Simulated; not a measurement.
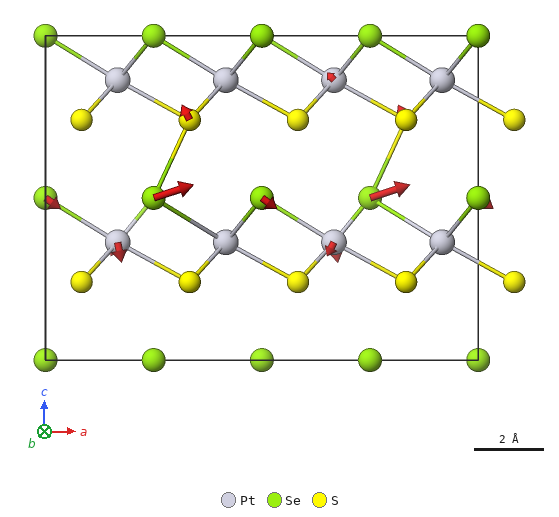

This is a relaxation of a defect cell of composition Pt₈Se₇S₈ (started half-way along a vacancy jump, in the symmetry of that start). The starting structure is drawn; red arrows show the displacements, 2 times their true length.

The picture is a ball-and-stick view of the conventional cell (2 times the calculation's cell) (origin shifted), seen along the b axis. Lengths and directions refer to the drawn axes.

Theory: DFT PBEsol, scalar-relativistic, plane waves, PAW. Set-up: plane-wave cutoff 420 eV; k-point mesh 6 × 6 × 4; occupations gaussian; smearing width 0.1 eV; no spin polarisation; atoms relaxed in a fixed cell; force threshold 0.02 eV/Å; at most 60 steps.

Question: Which element moves most?

Answer: Selenium: up to 0.63 Å, against 0.31 Å for platinum.

Question: Describe the change and its energy.

Answer: The largest move is that of a Se atom, 0.63 Å along [2 0 1]. Largest moves by element: Se 0.63 Å, Pt 0.31 Å, S 0.26 Å. The cell stays as it was. Near-neighbour distances that change, for instance: Pt–Se 1.678 → 2.452 Å, Se–Se 3.176 → 3.802 Å, S–Se 3.120 → 3.646 Å, Se–Se 3.176 → 2.833 Å. Among the angles between lasting bonds that change: Pt–Se–S 165.7° → 142.6°, Pt–Se–S 95.4° → 117.8°, Pt–S–Se 94.1° → 108.2°. After 9 accepted moves (10 points after the start) the energy has fallen by 9.941 eV per cell of the calculation. Largest force component: 35 eV/Å at the start, 0.011 eV/Å at the end. 1 step only repeated the SCF at the same geometry.

Limits of the set-up: the periodic images lie only 7.3 Å apart, so the values are limited by the cell's size.

Run time: the PBEsol relaxation behind this (23 atoms in its input) needed 11 min (wall time) on 4 threads of Intel Xeon 6975P-C (Granite Rapids), with a peak memory of 3.8 GiB. Command: `dft run input.yaml --threads 4 --pin off --max-ram 9216MiB --backend cpu --events-out ev --progress --plain --runs-dir out`. The host was shared with other jobs. The program was a development build.
